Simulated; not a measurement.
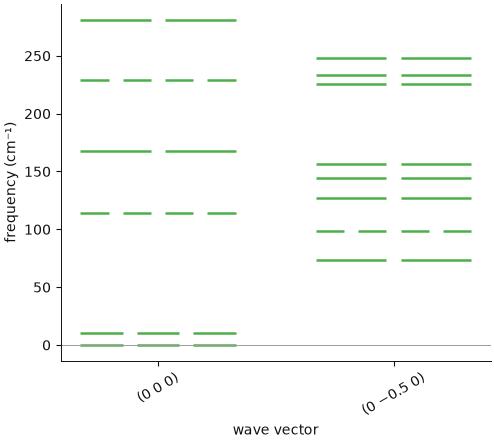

Phonon frequencies at several wave vectors (in fractions of the reciprocal vectors of the given cell) for Te₂Mo, space group P6_3/mmc (No. 194). Imaginary frequencies are drawn as negative.

No frequency is imaginary, so the structure is stable to these displacements at the wave vectors computed. The highest mode among the wave vectors computed lies at 283.4 cm⁻¹, at (0 0 0) (at the zone centre itself the field of polar modes is left out).

Computed with an electronic-structure code: harmonic phonon frequencies at the irreducible points of a q mesh with atoms at rest in the given cell, q in fractions of the reciprocal cell vectors, no long-range term at q = 0, imaginary frequencies are negative, the first points where there are many; plane waves with PAW datasets. Level: PBE, no spin polarisation.

wave cutoff 420 eV; k mesh 12×12×2; occupations fixed; pressure 0 GPa; phonon method linear response; q mesh 2×2×1.

Starting cell:
```
CELL_PARAMETERS angstrom
3.55678 0.00000 0.00000
-1.77839 3.08026 0.00000
0.00000 0.00000 15.34364
ATOMIC_POSITIONS crystal
Te 0.33333 0.66667 0.63216
Te 0.66667 0.33333 0.13216
Te 0.33333 0.66667 0.86784
Te 0.66667 0.33333 0.36784
Mo 0.33333 0.66667 0.25000
Mo 0.66667 0.33333 0.75000
```
